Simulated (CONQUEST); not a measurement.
# Energy of CaZn₂Sb₂ along an even scaling of the cell

System: CaZn₂Sb₂ (P-3m1, 10 atoms in the cell).
Method: Kohn-Sham DFT of a periodic cell, PBE, PseudoDojo NC PBE, no spin polarisation (CONQUEST 1.3).

The 7 runs differ only in the geometry, by an even scaling of the cell at fixed fractional positions. The structure derives from an entry of the Crystallography Open Database.

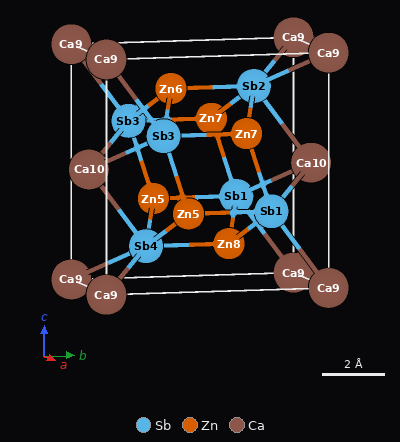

Figure 1. The structure of run 4 (ball-and-stick view of the cell of the calculation, seen slightly off an axis; atoms are numbered from 1 in the order of the input).

## Input of run 4
```
IO.Title CaZn2Sb2
IO.Coordinates coords.dat
IO.FractionalAtomicCoords T
IO.Iprint 2
IO.Iprint_init 1
General.NumberOfSpecies 3
General.PseudopotentialType hamann
AtomMove.TypeOfRun static
AtomMove.FullStress T
Grid.PointsAlongX 48
Grid.PointsAlongY 72
Grid.PointsAlongZ 72
DM.SolutionMethod diagon
Diag.MPMesh T
Diag.GammaCentred T
Diag.MPMeshX 6
Diag.MPMeshY 4
Diag.MPMeshZ 4
Diag.kT 0.00183747
minE.SCTolerance 1e-6
SC.MaxIters 100
IO.AtomChargeOutput T
%block ChemicalSpeciesLabel
1 121.750 Sb
2 65.390 Zn
3 40.080 Ca
%endblock
```

Command:
```bash
OMP_NUM_THREADS=1 Conquest
```

Lattice vectors (Å) and fractional positions of run 4:
```
   4.441000    0.000000    0.000000
   0.000000    7.464000    0.000000
   0.000000    0.000000    7.692038
Sb  0.000000  0.742900  0.333333
Sb  0.500000  0.742900  0.833333
Sb  0.000000  0.257100  0.666667
Sb  0.500000  0.257100  0.166667
Zn  0.000000  0.369300  0.333333
Zn  0.500000  0.369300  0.833333
Zn  0.000000  0.630700  0.666667
Zn  0.500000  0.630700  0.166667
Ca  0.000000  0.000000  0.000000
Ca  0.500000  0.000000  0.500000
```

Run 5 has the same physical settings and fractional positions; its lattice vectors (Å) are:
```
   4.470411    0.000000    0.000000
   0.000000    7.513432    0.000000
   0.000000    0.000000    7.742980
```

## Results, with one run withheld

```csv
run,volume per atom (Å³),"free energy per atom, from the lowest run given (meV)",pressure (GPa)
1,23.967,43.94,6.01
2,24.477,27.16,4.52
3,24.987,15.05,3.23
4,25.497,6.62,2.08
5,26.007,?,?
6,26.517,0.00,0.03
7,27.027,1.20,−0.73
```

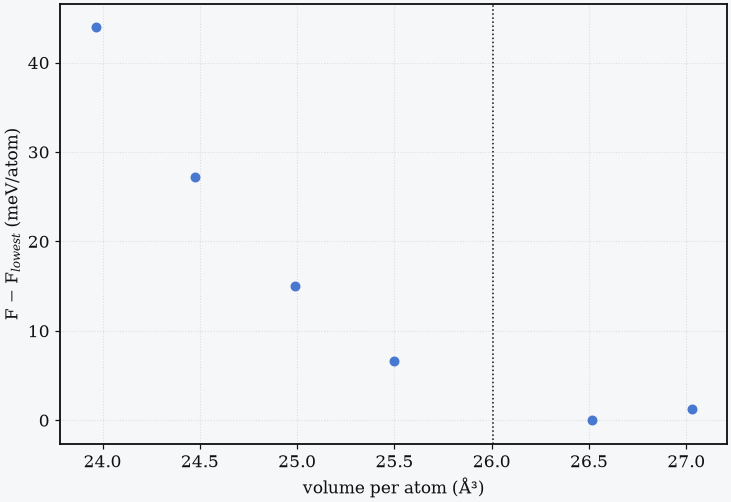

Figure 2. Free energy per atom of the runs given; the dotted line marks run 5.

Estimate the energy of run 5 from the others.

A cubic polynomial in V^(−2/3) (the Birch–Murnaghan form), fitted to the 6 runs given, misses them by at most 0.10 meV per atom. With x = V^(−2/3) − 0.11581 Å⁻², it reads F = 8.2957 + 4774.1 x + 6.9632e+05 x² + 1.8079e+06 x³ (meV per atom). At run 5 it gives 1.75 meV per atom, and the run itself gives 1.72. The slope of the fit gives a pressure −dF/dV of 1.01 GPa there, and the run prints 1.07 GPa. The two needn't agree exactly: the fit is approximate, and the printed stress carries an error of its own. The fit has its minimum at 26.560 Å³ per atom, where V d²F/dV² gives 45.8 GPa. Cell shape and fractional positions are held, so this is the stiffness under even scaling; the relaxed bulk modulus wasn't computed.

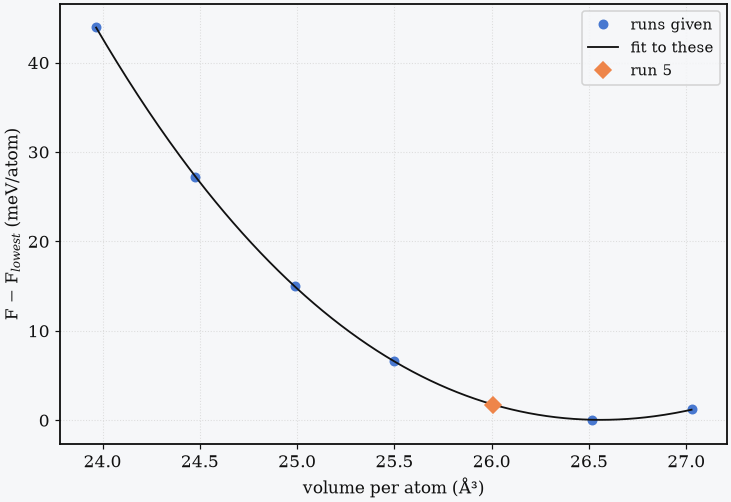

Figure 3. The fit and the withheld run.

## Some lines of the output (run 5)
```
[...]
          DFT Total Energy                 :     -1277.415647457848536 Ha
          Free Energy (E-TS)               :     -1277.471962030235773 Ha
          DFT Total Energy                 :     -1277.466660842041620 Ha
          Free Energy (E-TS)               :     -1277.470900845184360 Ha
          DFT Total Energy                 :     -1277.470611920797865 Ha
          Free Energy (E-TS)               :     -1277.470867844368968 Ha
          DFT Total Energy                 :     -1277.470686173815466 Ha
          Free Energy (E-TS)               :     -1277.470864235926456 Ha
          DFT Total Energy                 :     -1277.470698309236695 Ha
          Free Energy (E-TS)               :     -1277.470864044178597 Ha
          DFT Total Energy                 :     -1277.470699821561539 Ha
      | Free Energy as E-TS      =     -1277.470864044178597 Ha
      |* DFT total energy        =     -1277.470699821561539 Ha
    force: Average pressure:      1.07304570 GPa
```

Notes: With a small basis of atomic orbitals these values can differ much from converged plane-wave results.

Time and hardware: 7 timed runs behind this (PBE equation of state) took 2.7 to 3.5 min of wall time each (median 3 min), on one thread of Intel Xeon Platinum 8559C (Emerald Rapids). The hosts were shared with other jobs, which can slow a run.
